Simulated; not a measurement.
**Mending a single-point calculation on Rh**

System: Rh (P6₃/mmc, 2 atoms in the cell).
Method of run A: DFT, PBE, plane waves, PAW.

The structure derives from a Materials Project entry. Text and figures count atoms from 1; the logs count them from 0 in places.

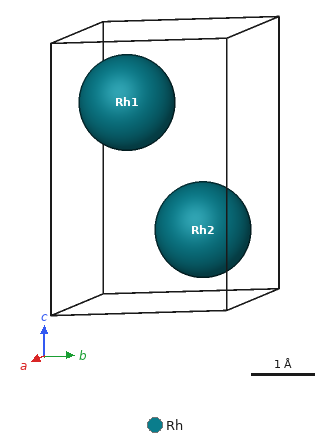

Figure 1. The structure as given in the input (spheres-only view of the cell of the calculation, seen slightly off an axis; atoms are numbered from 1 in the order of the input).

### Input file, run A
```yaml
crystal:
  lattice:
    - [2.8882764708, 0.0, 0.0]
    - [-1.4441382354, 2.5013207969, 0.0]
    - [0.0, 0.0, 4.3848426969]
  atoms:
    - { symbol: Rh, position: [0.6666666667, 0.3333333333, 0.75] }
    - { symbol: Rh, position: [0.3333333333, 0.6666666667, 0.25] }
basis:
  ecutwfc: "30 meV"
kpoints:
  mp_grid: { grid: [24, 24, 14] }
hamiltonian:
  xc: pbe
scf:
  occupations: { method: gaussian, width: 0.15 }
  max_iter: 50
output:
  forces: true
  eigenvalues: true
  stress: true
```

Command:
```bash
dft run input.yaml --threads 1 --pin off --max-ram 2560MiB --backend cpu --events-out ev --progress --plain --runs-dir out
```

Hardware: 1 thread of Intel Xeon Gold (Sapphire Rapids), 64 GiB of memory available, shared host.

### Output (run A)
```
Error: inconsistent input (basis.ecutwfc, kpoints): the smallest per-k basis holds n_pw = 0 plane waves (k-point 1, counted from 0 among those solved) but the deck needs at least 18 band(s) per channel, and no run solves more bands than the smallest per-k basis has plane waves; raise basis.ecutwfc until the smallest per-k basis, which caps the automatic band count, holds at least 18 plane waves
```

What went wrong, and how is the input to be mended?

Answer. This input holds a deliberate fault: a cutoff in the wrong unit (`basis.ecutwfc`). The program refused the input: “inconsistent input (basis.ecutwfc, kpoints): the smallest per-k basis holds n_pw = 0 plane waves (k-point 1, counted from 0 among those solved) but the deck needs at least 18 band(s) per channel, and no run solves more bands than the smallest per-k basis has plane waves …”

A run of the same system that converges differs from this input as follows (lines with − go, lines with + come):
```diff
-  ecutwfc: "30 meV"
+  ecutwfc: 420
-  max_iter: 50
```

### Output, shortened to warnings, some set-up lines, iterations and results (run B)
```
Basis set: ecut = 420 eV, 627 PW (Γ), exchange–correlation on 40×40×60 points (8 copies of the dense FFT grid, shifted against one another)
Symmetry: 24 space group operations
k-points: 488 of 8064
Initial density: superposition of atomic densities (neutral atoms: chi_scale 0, normalization atom), corrected by the library's trained network
[...]
SCF iter   1: F=—  HF=-12805.424640 eV  |F-HF|=—  |Δ(HF+E_count)|=         —  Δρ=5.83e-3  dr2=2.40e-3  ethr=1.77e-3  ⟨swp⟩=4.6  Hψ=38392  notcnv=0
SCF iter   2: F=—  HF=-12805.426617 eV  |F-HF|=—  |Δ(HF+E_count)|=   1.98e-3  Δρ=3.26e-3  dr2=8.38e-4  ethr=7.07e-6  ⟨swp⟩=2.0  Hψ=18600  notcnv=0
SCF iter   3: F=—  HF=-12805.427086 eV  |F-HF|=—  |Δ(HF+E_count)|=   4.69e-4  Δρ=5.81e-4  dr2=7.31e-5  ethr=2.46e-6  ⟨swp⟩=2.0  Hψ=14676  notcnv=0
SCF iter   4: F=—  HF=-12805.427080 eV  |F-HF|=—  |Δ(HF+E_count)|=   6.16e-6  Δρ=1.33e-4  dr2=1.17e-6  ethr=2.15e-7  ⟨swp⟩=2.1  Hψ=15320  notcnv=0
SCF iter   5: F=—  HF=-12805.427082 eV  |F-HF|=—  |Δ(HF+E_count)|=   1.80e-6  Δρ=4.50e-5  dr2=2.14e-7  ethr=3.44e-9  ⟨swp⟩=2.2  Hψ=14890  notcnv=0
SCF iter   6: F=-12805.427082 eV  HF=-12805.427082 eV  |F-HF|=1.82e-8  |Δ(HF+E_count)|=   1.51e-8  Δρ=9.58e-6  dr2=2.53e-8  ethr=2.94e-10  ⟨swp⟩=4.0  Hψ=33356  notcnv=0
SCF 1 converged in 6 iterations: F = -12805.427082 eV  dr2 = 2.53e-8
SCF converged after 6 iterations
Free energy (F): -12805.427082 eV
Harris-Foulkes:  -12805.427082 eV  (|F-HF|=1.82e-8)
Internal energy: -12805.377288 eV  (E = F + TS)
E sigma→0 (E₀):  -12805.402185 eV
Entropy (-TS):   -0.049794 eV (-24.897 meV/atom)
Fermi energy:    18.700352 eV
--- Per-component energies (eV) ---
  E_band       = -282.072008
  E_kinetic    = 1139.327582
  E_local      = -3479.386805  (includes V_loc(G=0)·N_el)
  E_nonlocal   = 710.116877
  E_hartree    = 1221.464600
  E_xc         = -440.562851
  E_vxc        = -552.695005  (∫ρ·V_xc dr)
  E_paw        = -7173.888191  (= ΣΔE_a)
  E_vpaw       = -542.376569  (= ΣTr[D̂ρ^β])
  E_aug_tail   = 0.001751  (compensation charges beyond the density's cutoff)
  E_ewald      = -4782.450251
  E_smearing   = -0.049794  (= −TS)
  E_closure    = 0.000000  (closes the sum)
  Σ components = -12805.427082   (vs F -12805.427082, Δ=0.00e0)
--- Forces (eV/Å), atoms counted from 1 ---
  atom   1  Rh    -0.00000000    -0.00000000     0.00000000
  atom   2  Rh     0.00000000     0.00000000     0.00000000
  max |Σ_I F_I| component: 0.00e0 eV/Å
--- Stress (GPa, compression-positive) ---
      -23.353272       0.000000       0.000000
       -0.000000     -23.353272       0.000000
        0.000000       0.000000     -15.752935
  P = ⅓ Tr σ = -20.8198 GPa (-208.198 kbar)
```

### The two runs side by side

```tsv
quantity	run A	run B
outcome	refused	converged
free energy per atom (eV)	–	−6402.7135
gap on the mesh (eV)	–	0.00
pressure (GPa)	–	−20.82
volume per atom (Å³)	–	15.84
largest force (eV/Å)	–	0.000
SCF iterations	–	6
irreducible k-points	–	488
plane waves at Γ	–	627
```

Notes on run B: The cell is under a tension of 21 GPa at this level, so it is not at its volume of zero pressure.
